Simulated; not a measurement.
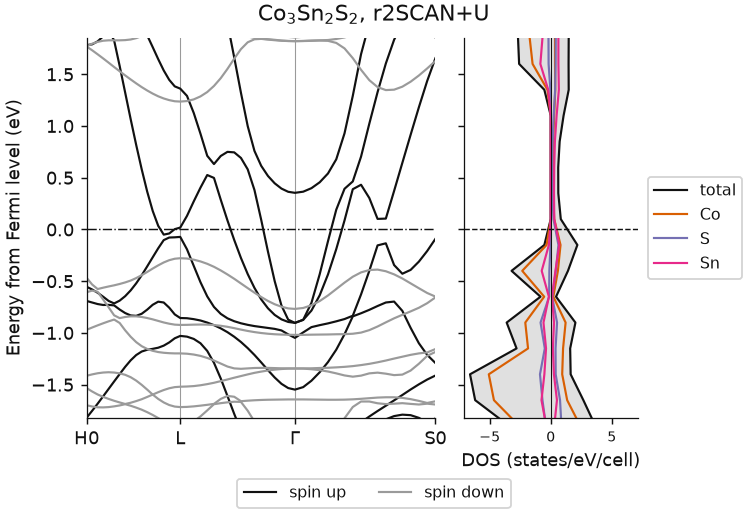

Describe the figure.

Band structure and density of states of Co₃Sn₂S₂, space group R-3m, 7 atoms in the cell. Level of theory: DFT with r2SCAN, PAW plane waves, Ueff = 2.87 eV on Co d, spin-polarised, 4×4×4 k mesh, 500 eV cutoff, Fermi-Dirac smearing of 0.1 eV. Energies are counted from the Fermi level. The partial curves are projected on Löwdin-orthogonalised atomic shells. Spin-down states are drawn negative.

A metal: 2 spin-up and 0 spin-down bands cross the Fermi level along this path. At H0 the nearest levels lie 0.47 eV below and 1.77 eV above the Fermi level. The density of states at the Fermi level isn't well fixed here: it changes fast, and within 0.3 eV it runs from 0.66 to 3.9 per eV and cell. The two spin channels differ: the cell has a net moment of 3.1 μB, with spin up in the majority.

The cell is at 12 GPa in this functional.

Timing: the run behind this (7 atoms in its input) took 1.9 min of wall time on one thread (processor not recorded). The program was a development build.
